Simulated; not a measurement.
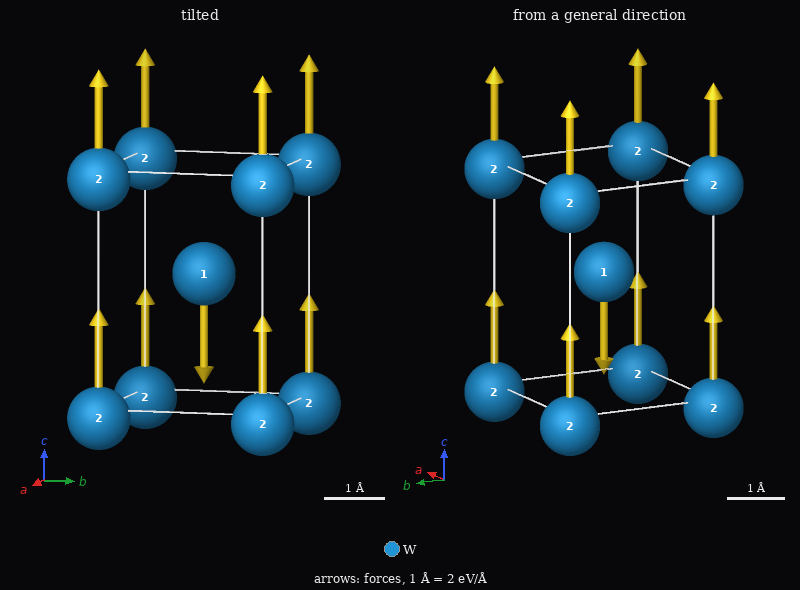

Spheres-only representation of a periodic structure, projected slightly off an axis and from a general direction. The lines enclose the simulation cell; boundary atoms appear with their images. The arrows are the computed forces on the atoms.

System: W. Computational set-up: DFT PBEsol, scalar-relativistic, plane waves, PAW, a basis cut at 420 eV, a 16×16×12 k-point mesh, Gaussian smearing of 0.15 eV, no spin polarisation.

> Are the atoms in equilibrium?

No. The atoms still feel forces of up to about 2.7 eV/Å, far above a usual threshold of 0.01 to 0.03 eV/Å.

> Which atom is furthest from force balance?

W1 and W2, about 2.7 eV/Å.

Its origin is a structure as deposited in the Crystallography Open Database. The cell was then strained or its atoms displaced on purpose. An electronic-structure calculation with the program was run on it.

Time and hardware: the PBEsol single point behind this (2 atoms in its input) took 3.7 s of wall time on 2 threads of Arm Neoverse V2, with a peak memory of 0.41 GiB. The host was shared, and the program was a development build.
